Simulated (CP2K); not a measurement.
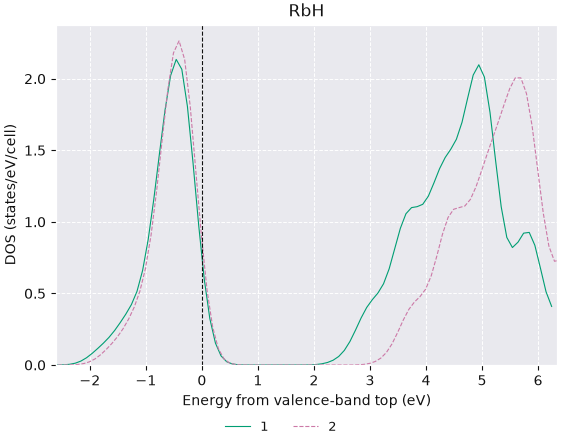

Total densities of states of rocksalt RbH, space group Fm-3m, 2 atoms in the primitive cell (cubic a = 6.037 Å), by two methods on the same cell. The DOS curves are built from the levels of the k mesh with Gaussians 0.55 eV wide, which also blur the band edges; ripples of that width can come from the mesh. Each is counted from its own valence-band top.

Which curve is which? The methods: r2SCAN, LDA.

Answer. 1 is LDA; 2 is r2SCAN. LDA gives a gap of 2.55 eV and r2SCAN gives a gap of 3.33 eV.

Settings. LDA: GTH_POTENTIALS Rb GTH-PADE-q9, H GTH-PADE-q1; TZVP-MOLOPT-PBE-GTH basis, no spin polarisation, no spin-orbit coupling, 8×8×8 k mesh, Fermi-Dirac smearing of 0.05 eV (CP2K 2026.2). r2SCAN: POTENTIAL_UZH Rb GTH-SCAN-q9, H GTH-SCAN-q1; TZVP-MOLOPT-SCAN-GTH basis, no spin polarisation, no spin-orbit coupling, 8×8×8 k mesh, Fermi-Dirac smearing of 0.01 eV (CP2K 2026.2).

Gaps are the smallest over all k points computed. The basis of atomic orbitals isn't converged, which shifts gaps and empty levels. LDA, GGA and most meta-GGA functionals understate gaps.

Wall-clock times with 2 atoms in the input: LDA band structure, 71 s; r2SCAN band structure, 4.2 min. They ran on one thread of AMD EPYC 7R43 (Zen 3). Launch command: `OMP_NUM_THREADS=1 cp2k.psmp -i rbh_bands.inp -o rbh_bands.out`. The times give a sense of scale, and aren't a controlled comparison. The hosts were shared, so the times are rough.
